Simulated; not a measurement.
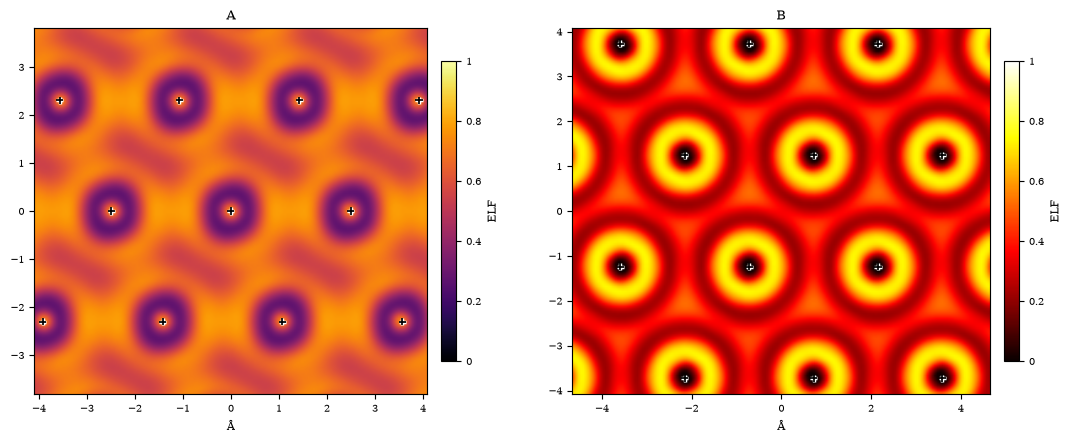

The electron localisation function of 2 systems, each on a plane through atoms (crosses mark nuclei in the plane).

All numbers below come from DFT r2SCAN, scalar-relativistic, plane waves, PAW.

System 1: Si, the (001) plane of the conventional cell. Space group P-1; a cell that goes back to a database of computed crystals (as listed there, or changed since), not necessarily the ambient phase.

```
CELL_PARAMETERS angstrom
-2.49240 -0.09518 -0.06726
1.16377 -2.25276 -0.20683
0.12760 0.52676 5.19513
ATOMIC_POSITIONS crystal
Si 0.99716 0.99716 0.75123
Si 0.00284 0.00284 0.24877
```

System 2: W, the (001) plane of the conventional cell. Space group P-3m1; computed pressure about −14 GPa in this cell.

**Match each panel to its system.**

Panel A is system 1, Si: the plane holds Si. Si–Si (2.50 Å): the ELF peaks at about 0.80 between the atoms. Panel B is system 2, W: the plane holds W. W–W (2.87 Å): the ELF is about 0.35 at the midpoint.

Cost: of two timed runs behind this (r2SCAN single point; inputs of 2 to 6 atoms), the shorter took 11 s of wall time and the longer 53 s, on 2 threads of Arm Neoverse V2. The hosts were shared with other jobs. The program was a development build.
